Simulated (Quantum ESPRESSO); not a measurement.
**Single-point calculation of Co**

System: Co (2 atoms in the cell).
Method: Kohn-Sham DFT of a periodic cell, PBE, PseudoDojo 0.4.1 SR PBE standard, spin-polarised (Quantum ESPRESSO 7.5).

The structure derives from a Materials Project entry. The volume is scaled by 0.94.

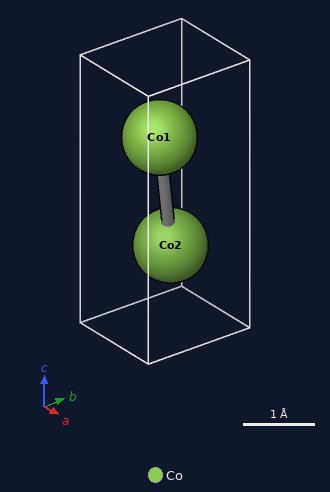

**Figure 1.** The structure as given in the input (ball-and-stick view of the cell of the calculation, seen slightly off an axis; atoms are numbered from 1 in the order of the input). An atom can appear more than once, as a periodic image. Near neighbours in the periodic cell (some may lie outside the picture): Co has 12 Co at 2.42 Å.

The input:
```
&CONTROL
  calculation = 'scf'
  prefix = 'pwscf'
  outdir = './tmp'
  pseudo_dir = './pseudo'
  tprnfor = .true.
  tstress = .true.
  disk_io = 'nowf'
/
&SYSTEM
  ibrav = 0
  nat = 2
  ntyp = 1
  ecutwfc = 96
  nbnd = 28
  occupations = 'smearing'
  smearing = 'fd'
  degauss = 0.00367493
  nspin = 2
  starting_magnetization(1) = 0.1176
/
&ELECTRONS
  conv_thr = 4d-10
  electron_maxstep = 120
  mixing_beta = 0.3
/
ATOMIC_SPECIES
Co    58.9332 Co.upf
CELL_PARAMETERS angstrom
   2.4215367659    0.0000000000    0.0000000000
  -1.2107683830    2.0971123555    0.0000000000
   0.0000000000    0.0000000000    3.9390568819
ATOMIC_POSITIONS crystal
Co     0.6666666667    0.3333333333    0.7500000000
Co     0.3333333333    0.6666666667    0.2500000000
K_POINTS automatic
10 10 6 0 0 0
```

Run on 1 thread of Intel Xeon @ 2.60GHz (Ice Lake), 24 GiB of memory available, shared host.

Run as:
```bash
OMP_NUM_THREADS=1 pw.x -in pw.in > pw.out
```

Log:
```
This program is part of the open-source Quantum ESPRESSO suite
     for quantum simulation of materials; please cite
         "P. Giannozzi et al., J. Phys.:Condens. Matter 21 395502 (2009);
         "P. Giannozzi et al., J. Phys.:Condens. Matter 29 465901 (2017);
         "P. Giannozzi et al., J. Chem. Phys. 152 154105 (2020);
          URL
     in publications or presentations arising from this work. More details at

     Message from routine setup:
     using ibrav=0 with symmetry is DISCOURAGED, use correct ibrav instead

     G-vector sticks info
     --------------------
     sticks:   dense  smooth     PW     G-vecs:    dense   smooth      PW
     Sum         559     559    163                17189    17189    2803

     Using Slab Decomposition

     bravais-lattice index     =            0
     lattice parameter (alat)  =       4.5760  a.u.
     unit-cell volume          =     134.9900 (a.u.)^3
     number of atoms/cell      =            2
     number of atomic types    =            1
     number of electrons       =        34.00
     number of Kohn-Sham states=           28
     kinetic-energy cutoff     =      96.0000  Ry
     charge density cutoff     =     384.0000  Ry
     scf convergence threshold =      4.0E-10
     mixing beta               =       0.3000
     number of iterations used =            8  plain     mixing
     Exchange-correlation= PBE
                           (   1   4   3   4   0   0   0)

     celldm(1)=   4.576041  celldm(2)=   0.000000  celldm(3)=   0.000000
     celldm(4)=   0.000000  celldm(5)=   0.000000  celldm(6)=   0.000000

     crystal axes: (cart. coord. in units of alat)
               a(1) = (   1.000000   0.000000   0.000000 )
               a(2) = (  -0.500000   0.866025   0.000000 )
               a(3) = (   0.000000   0.000000   1.626676 )

     reciprocal axes: (cart. coord. in units 2 pi/alat)
               b(1) = (  1.000000  0.577350 -0.000000 )
               b(2) = (  0.000000  1.154701  0.000000 )
               b(3) = (  0.000000 -0.000000  0.614750 )

     PseudoPot. # 1 for Co read from file:
     Co.upf
     Pseudo is Norm-conserving + core correction, Zval = 17.0
     Generated using ONCVPSP code by D. R. Hamann
     Using radial grid of 1388 points,  6 beta functions with:
                l(1) =   0
                l(2) =   0
                l(3) =   1
                l(4) =   1
                l(5) =   2
                l(6) =   2

     atomic species   valence    mass     pseudopotential
     Co               17.00    58.93320     Co( 1.00)

     Starting magnetic structure
     atomic species   magnetization
     Co              0.118

     24 Sym. Ops., with inversion, found (12 have fractional translation)

   Cartesian axes

     site n.     atom                  positions (alat units)
         1        Co     tau(   1) = (   0.5000000   0.2886751   1.2200074  )
         2        Co     tau(   2) = (  -0.0000000   0.5773503   0.4066691  )

     number of k points=    56  Fermi-Dirac smearing, width (Ry)=  0.0037
                       cart. coord. in units 2pi/alat
        k(    1) = (   0.0000000   0.0000000   0.0000000), wk =   0.0016667
        k(    2) = (   0.0000000   0.0000000   0.1024584), wk =   0.0033333
        k(    3) = (   0.0000000   0.0000000   0.2049168), wk =   0.0033333
        k(    4) = (   0.0000000   0.0000000  -0.3073752), wk =   0.0016667
        k(    5) = (   0.0000000   0.1154701   0.0000000), wk =   0.0100000
        k(    6) = (   0.0000000   0.1154701   0.1024584), wk =   0.0200000
        k(    7) = (   0.0000000   0.1154701   0.2049168), wk =   0.0200000
        k(    8) = (   0.0000000   0.1154701  -0.3073752), wk =   0.0100000
        k(    9) = (   0.0000000   0.2309401   0.0000000), wk =   0.0100000
        k(   10) = (   0.0000000   0.2309401   0.1024584), wk =   0.0200000
        k(   11) = (   0.0000000   0.2309401   0.2049168), wk =   0.0200000
        k(   12) = (   0.0000000   0.2309401  -0.3073752), wk =   0.0100000
        k(   13) = (   0.0000000   0.3464102   0.0000000), wk =   0.0100000
        k(   14) = (   0.0000000   0.3464102   0.1024584), wk =   0.0200000
        k(   15) = (   0.0000000   0.3464102   0.2049168), wk =   0.0200000
        k(   16) = (   0.0000000   0.3464102  -0.3073752), wk =   0.0100000
        k(   17) = (   0.0000000   0.4618802   0.0000000), wk =   0.0100000
        k(   18) = (   0.0000000   0.4618802   0.1024584), wk =   0.0200000
        k(   19) = (   0.0000000   0.4618802   0.2049168), wk =   0.0200000
        k(   20) = (   0.0000000   0.4618802  -0.3073752), wk =   0.0100000
        k(   21) = (   0.0000000  -0.5773503   0.0000000), wk =   0.0050000
        k(   22) = (   0.0000000  -0.5773503   0.1024584), wk =   0.0100000
        k(   23) = (   0.0000000  -0.5773503   0.2049168), wk =   0.0100000
        k(   24) = (   0.0000000  -0.5773503  -0.3073752), wk =   0.0050000
        k(   25) = (   0.1000000   0.1732051   0.0000000), wk =   0.0100000
        k(   26) = (   0.1000000   0.1732051   0.1024584), wk =   0.0200000
        k(   27) = (   0.1000000   0.1732051   0.2049168), wk =   0.0200000
        k(   28) = (   0.1000000   0.1732051  -0.3073752), wk =   0.0100000
        k(   29) = (   0.1000000   0.2886751   0.0000000), wk =   0.0200000
        k(   30) = (   0.1000000   0.2886751   0.1024584), wk =   0.0400000
        k(   31) = (   0.1000000   0.2886751   0.2049168), wk =   0.0400000
        k(   32) = (   0.1000000   0.2886751  -0.3073752), wk =   0.0200000
        k(   33) = (   0.1000000   0.4041452   0.0000000), wk =   0.0200000
        k(   34) = (   0.1000000   0.4041452   0.1024584), wk =   0.0400000
        k(   35) = (   0.1000000   0.4041452   0.2049168), wk =   0.0400000
        k(   36) = (   0.1000000   0.4041452  -0.3073752), wk =   0.0200000
        k(   37) = (   0.1000000   0.5196152   0.0000000), wk =   0.0200000
        k(   38) = (   0.1000000   0.5196152   0.1024584), wk =   0.0400000
        k(   39) = (   0.1000000   0.5196152   0.2049168), wk =   0.0400000
        k(   40) = (   0.1000000   0.5196152  -0.3073752), wk =   0.0200000
        k(   41) = (   0.2000000   0.3464102   0.0000000), wk =   0.0100000
        k(   42) = (   0.2000000   0.3464102   0.1024584), wk =   0.0200000
        k(   43) = (   0.2000000   0.3464102   0.2049168), wk =   0.0200000
        k(   44) = (   0.2000000   0.3464102  -0.3073752), wk =   0.0100000
        k(   45) = (   0.2000000   0.4618802   0.0000000), wk =   0.0200000
        k(   46) = (   0.2000000   0.4618802   0.1024584), wk =   0.0400000
        k(   47) = (   0.2000000   0.4618802   0.2049168), wk =   0.0400000
        k(   48) = (   0.2000000   0.4618802  -0.3073752), wk =   0.0200000
        k(   49) = (   0.2000000   0.5773503   0.0000000), wk =   0.0100000
        k(   50) = (   0.2000000   0.5773503   0.1024584), wk =   0.0200000
        k(   51) = (   0.2000000   0.5773503   0.2049168), wk =   0.0200000
        k(   52) = (   0.2000000   0.5773503  -0.3073752), wk =   0.0100000
        k(   53) = (   0.3000000   0.5196152   0.0000000), wk =   0.0100000
        k(   54) = (   0.3000000   0.5196152   0.1024584), wk =   0.0200000
        k(   55) = (   0.3000000   0.5196152   0.2049168), wk =   0.0200000
        k(   56) = (   0.3000000   0.5196152  -0.3073752), wk =   0.0100000

     Dense  grid:    17189 G-vectors     FFT dimensions: (  30,  30,  48)

     Generating pointlists ...
     new r_m :   0.4114 (alat units)  1.8828 (a.u.) for type    1

     Initial potential from superposition of free atoms

     starting charge      33.9994, renormalised to      34.0000
     Starting wfcs are   20 randomized atomic wfcs +    8 random wfcs

     Self-consistent Calculation

     iteration #  1     ecut=    96.00 Ry     beta= 0.30
     Davidson diagonalization with overlap
     ethr =  1.00E-02,  avg # of iterations =  4.3

     Threshold (ethr) on eigenvalues was too large:
     Diagonalizing with lowered threshold

     Davidson diagonalization with overlap
     ethr =  1.20E-04,  avg # of iterations =  2.0

     total energy              =    -612.12770524 Ry
     estimated scf accuracy    <       0.04140088 Ry

     total magnetization       =     3.22 Bohr mag/cell
     absolute magnetization    =     3.29 Bohr mag/cell

     iteration #  2     ecut=    96.00 Ry     beta= 0.30
     Davidson diagonalization with overlap
     ethr =  1.22E-04,  avg # of iterations =  1.0

     total energy              =    -612.13534721 Ry
     estimated scf accuracy    <       0.01231659 Ry

     total magnetization       =     3.21 Bohr mag/cell
     absolute magnetization    =     3.32 Bohr mag/cell

     iteration #  3     ecut=    96.00 Ry     beta= 0.30
     Davidson diagonalization with overlap
     ethr =  3.62E-05,  avg # of iterations =  1.1

     total energy              =    -612.13893422 Ry
     estimated scf accuracy    <       0.00474472 Ry

     total magnetization       =     3.20 Bohr mag/cell
     absolute magnetization    =     3.36 Bohr mag/cell

     iteration #  4     ecut=    96.00 Ry     beta= 0.30
     Davidson diagonalization with overlap
     ethr =  1.40E-05,  avg # of iterations =  1.2

     total energy              =    -612.13972072 Ry
     estimated scf accuracy    <       0.00010281 Ry

     total magnetization       =     3.19 Bohr mag/cell
     absolute magnetization    =     3.44 Bohr mag/cell

     iteration #  5     ecut=    96.00 Ry     beta= 0.30
     Davidson diagonalization with overlap
     ethr =  3.02E-07,  avg # of iterations =  2.1

     total energy              =    -612.13978830 Ry
     estimated scf accuracy    <       0.00004858 Ry

     total magnetization       =     3.20 Bohr mag/cell
     absolute magnetization    =     3.47 Bohr mag/cell

     iteration #  6     ecut=    96.00 Ry     beta= 0.30
     Davidson diagonalization with overlap
     ethr =  1.43E-07,  avg # of iterations =  2.0

     total energy              =    -612.13986336 Ry
     estimated scf accuracy    <       0.00000882 Ry

     total magnetization       =     3.22 Bohr mag/cell
     absolute magnetization    =     3.52 Bohr mag/cell

     iteration #  7     ecut=    96.00 Ry     beta= 0.30
     Davidson diagonalization with overlap
     ethr =  2.59E-08,  avg # of iterations =  1.4

     total energy              =    -612.13986503 Ry
     estimated scf accuracy    <       0.00000188 Ry

     total magnetization       =     3.23 Bohr mag/cell
     absolute magnetization    =     3.52 Bohr mag/cell

     iteration #  8     ecut=    96.00 Ry     beta= 0.30
     Davidson diagonalization with overlap
     ethr =  5.51E-09,  avg # of iterations =  1.5

     total energy              =    -612.13986578 Ry
     estimated scf accuracy    <       0.00000014 Ry

     total magnetization       =     3.23 Bohr mag/cell
     absolute magnetization    =     3.53 Bohr mag/cell

     iteration #  9     ecut=    96.00 Ry     beta= 0.30
     Davidson diagonalization with overlap
     ethr =  4.17E-10,  avg # of iterations =  2.0

     total energy              =    -612.13986587 Ry
     estimated scf accuracy    <       0.00000002 Ry

     total magnetization       =     3.23 Bohr mag/cell
     absolute magnetization    =     3.53 Bohr mag/cell

     iteration # 10     ecut=    96.00 Ry     beta= 0.30
     Davidson diagonalization with overlap
     ethr =  5.30E-11,  avg # of iterations =  1.5

     total energy              =    -612.13986590 Ry
     estimated scf accuracy    <          5.6E-09 Ry

     total magnetization       =     3.23 Bohr mag/cell
     absolute magnetization    =     3.53 Bohr mag/cell

     iteration # 11     ecut=    96.00 Ry     beta= 0.30
     Davidson diagonalization with overlap
     ethr =  1.64E-11,  avg # of iterations =  1.4

     Magnetic moment per site  (integrated on atomic sphere of radius R)
     atom   1 (R=0.411)  charge= 15.5419  magn=  1.6834
     atom   2 (R=0.411)  charge= 15.5419  magn=  1.6834

     End of self-consistent calculation

     Number of k-points >= 100: set verbosity='high' to print the bands.

     the Fermi energy is    21.1021 ev

!    total energy              =    -612.13986590 Ry
     estimated scf accuracy    <          1.2E-10 Ry
     smearing contrib. (-TS)   =      -0.00116691 Ry
     internal energy E=F+TS    =    -612.13869899 Ry

     The total energy is F=E-TS. E is the sum of the following terms:
     one-electron contribution =    -233.83561523 Ry
     hartree contribution      =     143.98889682 Ry
     xc contribution           =    -112.28489974 Ry
     ewald contribution        =    -410.00708085 Ry

     total magnetization       =     3.23 Bohr mag/cell
     absolute magnetization    =     3.53 Bohr mag/cell

     convergence has been achieved in  11 iterations

     Forces acting on atoms (cartesian axes, Ry/au):

     atom    1 type  1   force =     0.00000000   -0.00000000    0.00000000
     atom    2 type  1   force =    -0.00000000   -0.00000000    0.00000000

     Total force =     0.000000     Total SCF correction =     0.000000

     Computing stress (Cartesian axis) and pressure

          total   stress  (Ry/bohr**3)                   (kbar)     P=      228.03
   0.00161527   0.00000000   0.00000000          237.61        0.00        0.00
   0.00000000   0.00161527   0.00000000            0.00      237.61        0.00
   0.00000000   0.00000000   0.00141981            0.00        0.00      208.86

=------------------------------------------------------------------------------=
   JOB DONE.
=------------------------------------------------------------------------------=
```

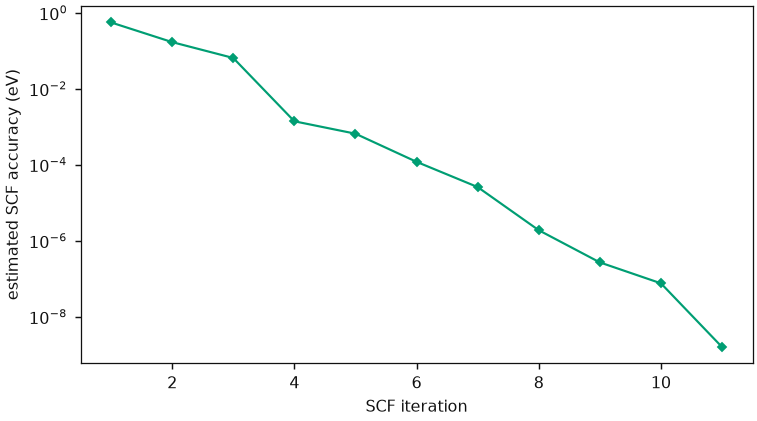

**Figure 2.** Convergence of the self-consistent field: estimated SCF accuracy against the iteration. The field takes 11 iterations in all.

Key numbers:

| quantity | value |
| --- | --- |
| outcome | converged |
| space group (tolerance 0.01 Å) | P6₃/mmc (194) |
| electrons treated | 34 |
| free energy | −8328.5872 eV |
| Fermi energy | 21.102 eV |
| gap on the k-point mesh | none (metallic) |
| net moment of the cell | 3.23 μB |
| integrated absolute moment | 3.53 μB |
| pressure | 22.80 GPa |
| largest force (length of the vector) | under 0.001 eV/Å |
| wall time | 69 s |
| peak memory | 0.15 GiB |

The cell is under a pressure of 23 GPa at this level, so it is not at its volume of zero pressure.
